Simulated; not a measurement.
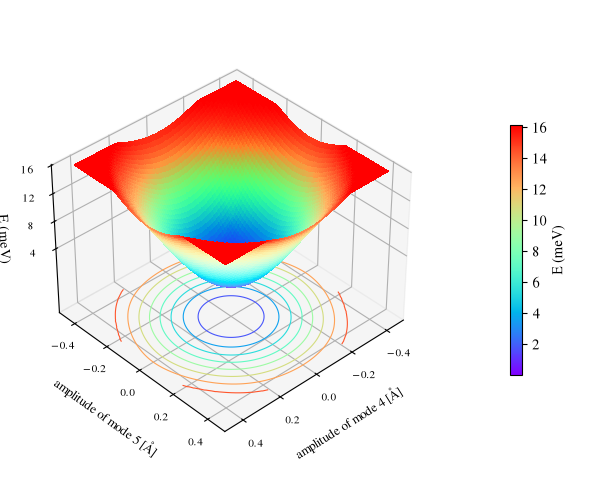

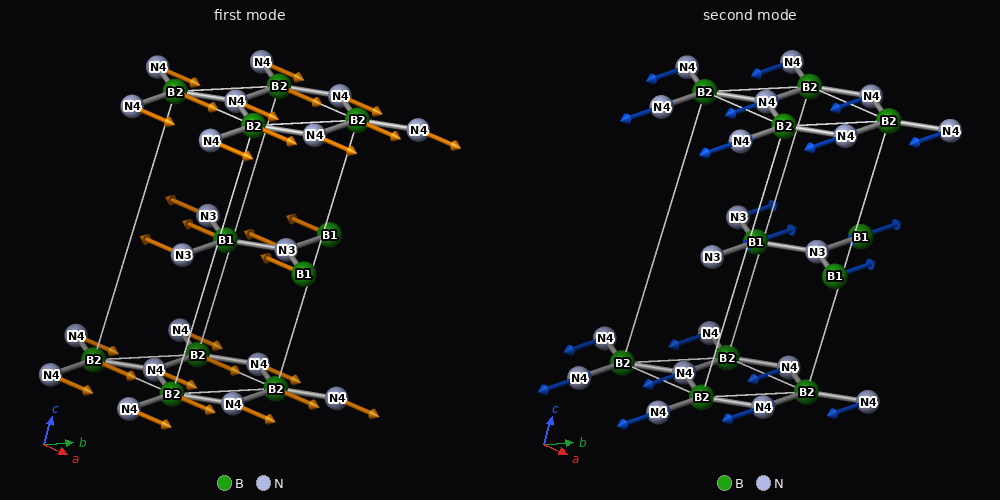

Energy landscape of BN (R3m, No. 160; 4 atoms in the cell). 
- The energy is mapped over two normal modes frozen in (zone-centre modes of the 4-atom cell of this scan, which folds in the wave vector (1/2, 1/2, 1/2) of the primitive cell).
- The first coordinate is: amplitude of mode 4 (35 cm⁻¹), largest displacement; the second: amplitude of mode 5 (35 cm⁻¹), largest displacement.
- Nothing is relaxed (the cell and all other modes fixed).
- The grid has 7 × 7 points; 19 points were computed and 30 follow by symmetry.
- Points are written as (first, second).
- Energies are in meV per cell, from the lowest grid point.
- All numbers below come from DFT PBEsol, scalar-relativistic, plane waves, PAW. Settings: cutoff 520 eV, k-mesh 12×12×10 in the order of the run's cell vectors, gaussian smearing 0.05 eV, no spin polarisation.

The picture shows a relief with its contours projected below, the highest walls cut off. Between grid points the surface is interpolated. The second picture is the structure at the lowest point

Where are the wells?

Answer. The lowest grid point is at (0.000 Å, 0.000 Å). No other kind of well shows on this grid. The highest grid point, (−0.434 Å, 0.434 Å), lies 19.2 meV above the lowest. The gap on the k-mesh is 4.2 eV at the lowest point and runs from 3.7 to 4.2 eV over the map.

Grid values (meV):

| second ↓, first → | −0.434 | −0.289 | −0.145 | 0.000 | 0.145 | 0.289 | 0.434 |
| --- | --- | --- | --- | --- | --- | --- | --- |
| 0.434 | 19.2 | 17.2 | 15.3 | 14.6 | 15.3 | 17.2 | 19.2 |
| 0.289 | 17.7 | 13.4 | 9.5 | 8.0 | 9.5 | 13.4 | 17.7 |
| 0.145 | 15.4 | 9.6 | 4.3 | 2.3 | 4.3 | 9.6 | 15.4 |
| 0.000 | 14.4 | 8.0 | 2.3 | 0.0 | 2.3 | 8.0 | 14.4 |
| −0.145 | 15.4 | 9.6 | 4.3 | 2.3 | 4.3 | 9.6 | 15.4 |
| −0.289 | 17.7 | 13.4 | 9.5 | 8.0 | 9.5 | 13.4 | 17.7 |
| −0.434 | 19.2 | 17.2 | 15.3 | 14.6 | 15.3 | 17.2 | 19.2 |

Each point was launched as `dft run input.yaml --threads 1 --pin off --max-ram 2048MiB --backend cpu --events-out ev --progress --plain --runs-dir out`. Time for the 19 points that were run: 6.3 min on 1 thread of Intel(R) Xeon(R) 6975P-C (Granite Rapids), with other jobs on the host.
